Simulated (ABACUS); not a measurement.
# Band-structure run of Zr

Zr (P6₃/mmc, 2 atoms in the cell), computed with Kohn-Sham DFT of a periodic cell, LDA, GBRV ultrasoft 1.5 LDA, no spin polarisation (ABACUS 3.10.1).

The structure derives from an entry of the Crystallography Open Database. It belongs to a series of runs on one base structure; here: bands on the converged density.

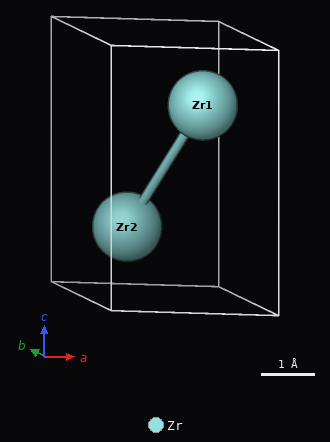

**Figure 1.** The input geometry (ball-and-stick view of the cell of the calculation, seen slightly off an axis; atoms are numbered from 1 in the order of the input). Near neighbours in the crystal (not all of them lie inside the picture): Zr has 12 Zr at 3.18 to 3.23 Å.

Results in brief:

| quantity | value |
| --- | --- |
| outcome | converged |
| space group (tolerance 0.01 Å) | P6₃/mmc (194) |
| electrons treated | 24 |
| Fermi energy of the self-consistent step | 13.941 eV |
| hardware | 4 threads of Intel Xeon (Sapphire Rapids), 16 GiB of memory available, shared host |
| wall time | 4.2 s (CPU time 17 s) |
| peak memory | 0.64 GiB |

The input:
```
INPUT_PARAMETERS
suffix              Zr
calculation         nscf
basis_type          pw
pseudo_dir          ./
symmetry            -1
dft_functional      pz
ecutwfc             40.0
pseudo_rcut         10
nspin               1
nbands              22
ks_solver           dav
smearing_method     fd
smearing_sigma      0.00367493
scf_thr             1e-08
scf_nmax            100
mixing_type         broyden
mixing_beta         0.7
ecutrho             320.0
init_chg            file
pw_diag_thr         1e-07
out_band            1
kpar                4
```

File STRU:
```
ATOMIC_SPECIES
Zr 91.2240 zr_lda_v1.uspp.F.UPF

LATTICE_CONSTANT
1.8897261246

LATTICE_VECTORS
3.2320000000 0.0000000000 0.0000000000
-1.6160000000 2.7989941050 0.0000000000
0.0000000000 0.0000000000 5.1470000000

ATOMIC_POSITIONS
Direct

Zr
0.0
2
0.6666666667 0.3333333333 0.7500000000 1 1 1
0.3333333333 0.6666666667 0.2500000000 1 1 1
```

File KPT:
```
K_POINTS
12
Line
0.00000000 0.00000000 0.00000000 10 // G
0.50000000 0.00000000 0.00000000 10 // M
0.33333333 0.33333333 0.00000000 10 // K
0.00000000 0.00000000 0.00000000 10 // G
0.00000000 0.00000000 0.50000000 10 // A
0.50000000 0.00000000 0.50000000 10 // L
0.33333333 0.33333333 0.50000000 10 // H
0.00000000 0.00000000 0.50000000 1 // A
0.50000000 0.00000000 0.50000000 10 // L
0.50000000 0.00000000 0.00000000 1 // M
0.33333333 0.33333333 0.00000000 10 // K
0.33333333 0.33333333 0.50000000 1 // H
```

Run as:
```bash
OMP_NUM_THREADS=1 mpirun -np 4 abacus > log
```

What the program printed:
```
ABACUS v3.10.1

               Atomic-orbital Based Ab-initio Computation at UStc

 ------------------------------------------------------------------------------------

 READING GENERAL INFORMATION
                           global_out_dir = OUT.Zr/
                           global_in_card = INPUT
                               pseudo_dir = ./
                              orbital_dir =
                                    DSIZE = 4
                                    GSIZE = 1

 READING UNITCELL INFORMATION
                                    ntype = 1
                  lattice constant (Bohr) = 1.88973
              lattice constant (Angstrom) = 1

 READING ATOM TYPE 1
                               atom label = Zr
                      L=0, number of zeta = 1
                      L=1, number of zeta = 1
                      L=2, number of zeta = 1
             number of atom for this type = 2

                        TOTAL ATOM NUMBER = 2
DIRECT COORDINATES
    atom                   x                   y                   z     mag                  vx                  vy                  vz
taud_Zr1            0.6666666667        0.3333333333        0.7500000000  0.0000        0.0000000000        0.0000000000        0.0000000000
taud_Zr2            0.3333333333        0.6666666667        0.2500000000  0.0000        0.0000000000        0.0000000000        0.0000000000

                          Volume (Bohr^3) = 314.213
                             Volume (A^3) = 46.5615

 Lattice vectors: (Cartesian coordinate: in unit of a_0)
               +3.232                  +0                  +0
               -1.616            +2.79899                  +0
                   +0                  +0              +5.147
 Reciprocal vectors: (Cartesian coordinate: in unit of 2 pi/a_0)
            +0.309406           +0.178636                  -0
                   -0           +0.357271                  -0
                   +0                  -0           +0.194288
 The esolver type has been set to : ksdft_pw

                PAO radial cut off (Bohr) = 10

 Read in pseudopotential file is zr_lda_v1.uspp.F.UPF
                     pseudopotential type = US
          exchange-correlation functional = PZ
                 nonlocal core correction = 1
                        valence electrons = 12
                                     lmax = 2
                           number of zeta = 5
                     number of projectors = 6
                           L of projector = 0
                           L of projector = 0
                           L of projector = 1
                           L of projector = 1
                           L of projector = 2
                           L of projector = 2
     initial pseudo atomic orbital number = 26

 SETUP THE ELECTRONS NUMBER
            electron number of element Zr = 12
      total electron number of element Zr = 24
            AUTOSET number of electrons:  = 24
                           occupied bands = 12
                                   NBANDS = 22
                                   NLOCAL = 18

%%%%%%%%%%%%%%%%%%%%%%%%%%%%%%%%%%%%%%%%%%%%%%%%%%%%%%%%%%%%%%%%%%%%%%%%%%%%%%%%%%%%%%%%%%%%%%%%%%%%%%%%%%
 Warning: the number of valence electrons in pseudopotential > 4 for Zr: [Kr] 4d2 5s2
 Pseudopotentials with additional electrons can yield (more) accurate outcomes, but may be less efficient.
 If you're confident that your chosen pseudopotential is appropriate, you can safely ignore this warning.
%%%%%%%%%%%%%%%%%%%%%%%%%%%%%%%%%%%%%%%%%%%%%%%%%%%%%%%%%%%%%%%%%%%%%%%%%%%%%%%%%%%%%%%%%%%%%%%%%%%%%%%%%%

 SETUP THE PLANE WAVE BASIS
 energy cutoff for charge/potential (unit:Ry) = 160
            fft grid for charge/potential = [ 25, 25, 40 ]
                        fft grid division = [ 1, 1, 1 ]
        big fft grid for charge/potential = [ 36, 36, 60 ]
                                     nbxx = 77760
                                     nrxx = 25000

 SETUP PLANE WAVES FOR CHARGE/POTENTIAL
                    number of plane waves = 10707
                         number of sticks = 421

 PARALLEL PW FOR CHARGE/POTENTIAL
     PROC   COLUMNS(POT)             PW
        1            421          10707
 --------------- sum -------------------
        1            421          10707
                            number of |g| = 582
                                  max |g| = 14.447
                                  min |g| = 0

 energy cutoff for dense charge/potential (unit:Ry) = 320
      fft grid for dense charge/potential = [ 36, 36, 60 ]
                                     nrxx = 77760

 SETUP PLANE WAVES FOR dense CHARGE/POTENTIAL
                    number of plane waves = 30325
                         number of sticks = 823

 PARALLEL PW FOR dense CHARGE/POTENTIAL
     PROC   COLUMNS(POT)             PW
        1            823          30325
 --------------- sum -------------------
        1            823          30325
                            number of |g| = 1460
                                  max |g| = 28.9375
                                  min |g| = 0

----------- Double Check Mixing Parameters Begin ------------
mixing_type: broyden
mixing_beta: 0.7
mixing_gg0: 1
mixing_gg0_min: 0.1
mixing_ndim: 8
----------- Double Check Mixing Parameters End ------------

 SETUP K-POINTS
                                    nspin = 1
                                   nkstot = 93
K-POINTS DIRECT COORDINATES
 KPOINTS    DIRECT_X    DIRECT_Y    DIRECT_Z  WEIGHT
       1  0.00000000  0.00000000  0.00000000  1.0000
       2  0.05000000  0.00000000  0.00000000  1.0000
       3  0.10000000  0.00000000  0.00000000  1.0000
       4  0.15000000  0.00000000  0.00000000  1.0000
       5  0.20000000  0.00000000  0.00000000  1.0000
       6  0.25000000  0.00000000  0.00000000  1.0000
       7  0.30000000  0.00000000  0.00000000  1.0000
       8  0.35000000  0.00000000  0.00000000  1.0000
       9  0.40000000  0.00000000  0.00000000  1.0000
      10  0.45000000  0.00000000  0.00000000  1.0000
      11  0.50000000  0.00000000  0.00000000  1.0000
      12  0.48333333  0.03333333  0.00000000  1.0000
      13  0.46666667  0.06666667  0.00000000  1.0000
      14  0.45000000  0.10000000  0.00000000  1.0000
      15  0.43333333  0.13333333  0.00000000  1.0000
      16  0.41666666  0.16666666  0.00000000  1.0000
      17  0.40000000  0.20000000  0.00000000  1.0000
      18  0.38333333  0.23333333  0.00000000  1.0000
      19  0.36666666  0.26666666  0.00000000  1.0000
      20  0.35000000  0.30000000  0.00000000  1.0000
      21  0.33333333  0.33333333  0.00000000  1.0000
      22  0.30000000  0.30000000  0.00000000  1.0000
      23  0.26666666  0.26666666  0.00000000  1.0000
      24  0.23333333  0.23333333  0.00000000  1.0000
      25  0.20000000  0.20000000  0.00000000  1.0000
      26  0.16666666  0.16666666  0.00000000  1.0000
      27  0.13333333  0.13333333  0.00000000  1.0000
      28  0.10000000  0.10000000  0.00000000  1.0000
      29  0.06666667  0.06666667  0.00000000  1.0000
      30  0.03333333  0.03333333  0.00000000  1.0000
[... 63 further k points ...]

           k-point number in this process = 24
       minimum distributed K point number = 23

[... K-POINTS CARTESIAN COORDINATES: 24 rows ...]

[... K-POINTS DIRECT COORDINATES: 24 rows ...]

 SETUP PLANE WAVES FOR WAVE FUNCTIONS
     energy cutoff for wavefunc (unit:Ry) = 40
              fft grid for wave functions = [ 25, 25, 40 ]
                    number of plane waves = 1797
                         number of sticks = 121

 PARALLEL PW FOR WAVE FUNCTIONS
     PROC   COLUMNS(POT)             PW
        1            121           1797
 --------------- sum -------------------
        1            121           1797

 SETUP NONLOCAL PSEUDOPOTENTIALS IN PLANE WAVE BASIS
 Zr non-local projectors:
 projector 1 L=0
 projector 2 L=0
 projector 3 L=1
 projector 4 L=1
 projector 5 L=2
 projector 6 L=2
      TOTAL NUMBER OF NONLOCAL PROJECTORS = 36

 Init Non-Local PseudoPotential table :
 Init Non-Local-Pseudopotential done.

                                     npwx = 1363

 Make real space PAO into reciprocal space.
       max mesh points in Pseudopotential = 709
     dq(describe PAO in reciprocal space) = 0.01
                                    max q = 763

 number of pseudo atomic orbitals for Zr is 5
WARNING: norm of atomic wavefunction # 3 of atomic type Zr is 0.999936, renormalized
WARNING: norm of atomic wavefunction # 4 of atomic type Zr is 0.999616, renormalized
WARNING: norm of atomic wavefunction # 5 of atomic type Zr is 0.989317, renormalized

 -------------------------------------------
 NONSELF-CONSISTENT
 -------------------------------------------
                                 init_chg = file
 try to read charge from file
 Read in the charge density: OUT.Zr//Zr-CHARGE-DENSITY.restart

 PW ALGORITHM --------------- ION=   1  ELEC=   1--------------------------------
 k(1/93) Iter steps (avg)=9 threshold=1e-07
 k(2/93) Iter steps (avg)=10 threshold=1e-07
 k(3/93) Iter steps (avg)=10 threshold=1e-07
 k(4/93) Iter steps (avg)=10 threshold=1e-07
 k(5/93) Iter steps (avg)=11 threshold=1e-07
 k(6/93) Iter steps (avg)=9 threshold=1e-07
 k(7/93) Iter steps (avg)=9 threshold=1e-07
 k(8/93) Iter steps (avg)=10 threshold=1e-07
 k(9/93) Iter steps (avg)=11 threshold=1e-07
 k(10/93) Iter steps (avg)=9 threshold=1e-07
 k(11/93) Iter steps (avg)=9 threshold=1e-07
 k(12/93) Iter steps (avg)=8 threshold=1e-07
 k(13/93) Iter steps (avg)=8 threshold=1e-07
 k(14/93) Iter steps (avg)=8 threshold=1e-07
 k(15/93) Iter steps (avg)=8 threshold=1e-07
 k(16/93) Iter steps (avg)=8 threshold=1e-07
 k(17/93) Iter steps (avg)=8 threshold=1e-07
 k(18/93) Iter steps (avg)=8 threshold=1e-07
 k(19/93) Iter steps (avg)=8 threshold=1e-07
 k(20/93) Iter steps (avg)=8 threshold=1e-07
 k(21/93) Iter steps (avg)=9 threshold=1e-07
 k(22/93) Iter steps (avg)=9 threshold=1e-07
 k(23/93) Iter steps (avg)=8 threshold=1e-07
 k(24/93) Iter steps (avg)=9 threshold=1e-07
[... levels at 24 k points of this process ...]

 Density error is 0.00000000000
                          Error Threshold = 1.00000000000e-07
----------------------------------------------------------
     Energy           Rydberg                 eV
----------------------------------------------------------
 E_KohnSham     -198.5900968632      -2701.9568837110
 E_KS(sigma->0) -198.5889522288      -2701.9413101617
 E_Harris       -198.5900968632      -2701.9568837110
 E_band         -14.3389614456       -195.0915790627
 E_one_elec     -36.3353995869       -494.3684734890
 E_Hartree      27.2299575250        370.4825786380
 E_xc           -35.3449849335       -480.8931908192
 E_Ewald        -154.1373805991      -2097.1466509422
 E_entropy(-TS) -0.0022892687        -0.0311470986
 E_descf        0.0000000000         0.0000000000
 E_exx          0.0000000000         0.0000000000
 E_Fermi        1.0280017824         13.9866817945
----------------------------------------------------------

 charge density convergence is achieved
 final etot is -2701.9568837 eV
 EFERMI = 13.986681795 eV

 STATE ENERGY(eV) AND OCCUPATIONS    NSPIN == 1
 1/24 kpoint (Cartesian) = 0.0000 0.0000 0.0000 (1363 pws)
       1       -34.8126      0.0215054
       2       -34.6556      0.0215054
       3       -13.3942      0.0215054
       4       -12.5138      0.0215054
       5       -12.5138      0.0215054
       6       -12.3731      0.0215054
       7       -12.3699      0.0215054
       8       -12.3699      0.0215054
       9        8.23121      0.0215054
      10        10.8450      0.0215054
      11        14.7186    9.43696e-09
      12        14.7186    9.43694e-09
      13        14.8756    4.08704e-10
      14        15.1246    2.81235e-12
      15        15.4100    9.33369e-15
      16        15.4100    9.33353e-15
      17        15.9804    1.03554e-19
      18        15.9804    1.03554e-19
      19        18.2977    7.71325e-40
      20        18.2977    7.71325e-40
      21        22.9711    1.97201e-80
      22        24.4639        0.00000

 2/24 kpoint (Cartesian) = 0.015470 0.0089318 0.0000 (1355 pws)
       1       -34.8097      0.0215054
       2       -34.6544      0.0215054
       3       -13.3864      0.0215054
       4       -12.5311      0.0215054
       5       -12.5195      0.0215054
       6       -12.3880      0.0215054
       7       -12.3765      0.0215054
       8       -12.3721      0.0215054
       9        8.30224      0.0215054
      10        10.9107      0.0215054
      11        14.4938    8.46912e-07
      12        14.7839    2.55638e-09
      13        14.9696    6.23656e-11
      14        15.0622    9.79022e-12
      15        15.3468    3.30207e-14
      16        15.4713    2.73655e-15
      17        15.8944    5.78843e-19
      18        15.9169    3.69236e-19
      19        18.3457    2.95684e-40
      20        18.5380    6.30917e-42
      21        22.9886    1.38938e-80
      22        24.6392        0.00000

 3/24 kpoint (Cartesian) = 0.030941 0.017864 0.0000 (1353 pws)
       1       -34.8012      0.0215054
       2       -34.6509      0.0215054
       3       -13.3634      0.0215054
       4       -12.5814      0.0215054
       5       -12.5360      0.0215054
       6       -12.4400      0.0215054
       7       -12.3866      0.0215054
       8       -12.3788      0.0215054
       9        8.51054      0.0215054
      10        11.0988      0.0215054
      11        14.1628    0.000616572
      12        14.5637    2.09286e-07
      13        14.9783    5.24284e-11
      14        15.1484    1.74446e-12
      15        15.3325    4.39048e-14
      16        15.6533    7.17987e-17
      17        15.7247    1.72208e-17
      18        15.7478    1.08635e-17
      19        18.4686    2.52950e-41
      20        19.1183    5.75325e-47
      21        23.0107    8.93829e-81
      22        25.1338        0.00000

 4/24 kpoint (Cartesian) = 0.046411 0.026795 0.0000 (1345 pws)
       1       -34.7877      0.0215054
       2       -34.6457      0.0215054
       3       -13.3264      0.0215054
       4       -12.6597      0.0215054
       5       -12.5608      0.0215054
       6       -12.5193      0.0215054
       7       -12.4035      0.0215054
       8       -12.3898      0.0215054
       9        8.84164      0.0215054
      10        11.3766      0.0215054
      11        13.8137      0.0208497
      12        14.0415     0.00538551
      13        14.9175    1.76727e-10
      14        15.2969    8.96333e-14
      15        15.5177    1.08242e-15
      16        15.5376    7.27323e-16
      17        15.6134    1.59560e-16
      18        15.9500    1.90339e-19
      19        18.6245    1.11951e-42
      20        19.8542    2.33126e-53
      21        22.9778    1.72313e-80
      22        25.8370        0.00000

 5/24 kpoint (Cartesian) = 0.061881 0.035727 0.0000 (1343 pws)
       1       -34.7704      0.0215054
       2       -34.6395      0.0215054
       3       -13.2772      0.0215054
       4       -12.7582      0.0215054
       5       -12.6166      0.0215054
       6       -12.5913      0.0215054
       7       -12.4273      0.0215054
       8       -12.4044      0.0215054
       9        9.27073      0.0215054
      10        11.6725      0.0215054
      11        13.5044      0.0215040
      12        13.5139      0.0215037
      13        14.6882    1.73480e-08
      14        15.2667    1.63843e-13
      15        15.3446    3.45117e-14
      16        15.7311    1.51626e-17
      17        15.9650    1.41006e-19
      18        16.3503    6.34107e-23
      19        18.7784    5.15354e-44
      20        20.6509    2.80474e-60
      21        22.8582    1.88741e-79
      22        26.3160        0.00000

 6/24 kpoint (Cartesian) = 0.077351 0.044659 0.0000 (1341 pws)
       1       -34.7504      0.0215054
       2       -34.6332      0.0215054
       3       -13.2183      0.0215054
       4       -12.8673      0.0215054
       5       -12.7213      0.0215054
       6       -12.6241      0.0215054
       7       -12.4579      0.0215054
       8       -12.4212      0.0215054
       9        9.76088      0.0215054
      10        11.8584      0.0215054
      11        13.0044      0.0215054
      12        13.3531      0.0215053
      13        14.5533    2.57489e-07
      14        15.0230    2.14480e-11
      15        15.1574    1.45733e-12
      16        16.2673    3.33650e-22
      17        16.3994    2.37669e-23
      18        16.8372    3.74180e-27
      19        18.9106    3.66690e-45
      20        21.4561    2.84719e-67
      21        22.6679    8.47412e-78
      22        25.7292        0.00000

[... levels at 18 further k points ...]

 --------------------------------------------
 !FINAL_ETOT_IS -2701.956883710987 eV
 --------------------------------------------

 Output bands in file: OUT.Zr/BANDS_1.dat
```

Standard output:
```
ABACUS v3.10.1

               Atomic-orbital Based Ab-initio Computation at UStc

%%%%%%%%%%%%%%%%%%%%%%%%%%%%%%%%%%%%%%%%%%%%%%%%%%%%%%%%%%%%%%%%%%%%%%%%%%%%%%%%%%%%%%%%%%%%%%%%%%%%%%%%%
 Warning: the number of valence electrons in pseudopotential > 4 for Zr: [Kr] 4d2 5s2
 Pseudopotentials with additional electrons can yield (more) accurate outcomes, but may be less efficient.
 If you're confident that your chosen pseudopotential is appropriate, you can safely ignore this warning.
%%%%%%%%%%%%%%%%%%%%%%%%%%%%%%%%%%%%%%%%%%%%%%%%%%%%%%%%%%%%%%%%%%%%%%%%%%%%%%%%%%%%%%%%%%%%%%%%%%%%%%%%%

 UNIFORM GRID DIM        : 25 * 25 * 40
 UNIFORM GRID DIM(BIG)   : 36 * 36 * 60
 UNIFORM GRID DIM(DENSE) : 36 * 36 * 60
 ---------------------------------------------------------
 ---------------------------------------------------------
 SPIN    KPOINTS         PROCESSORS  THREADS
 1       93              4           4
 ---------------------------------------------------------
 Use plane wave basis
 ---------------------------------------------------------
 ELEMENT NATOM       XC
 Zr      2
 ---------------------------------------------------------
 Initial plane wave basis and FFT box
 ---------------------------------------------------------
 -------------------------------------------
 NONSELF-CONSISTENT :
 -------------------------------------------
 START CHARGE      : file
 ITER       ETOT/eV          EDIFF/eV         DRHO     TIME/s
 DA1     -2.70195688e+03   0.00000000e+00   0.0000e+00   2.27
```
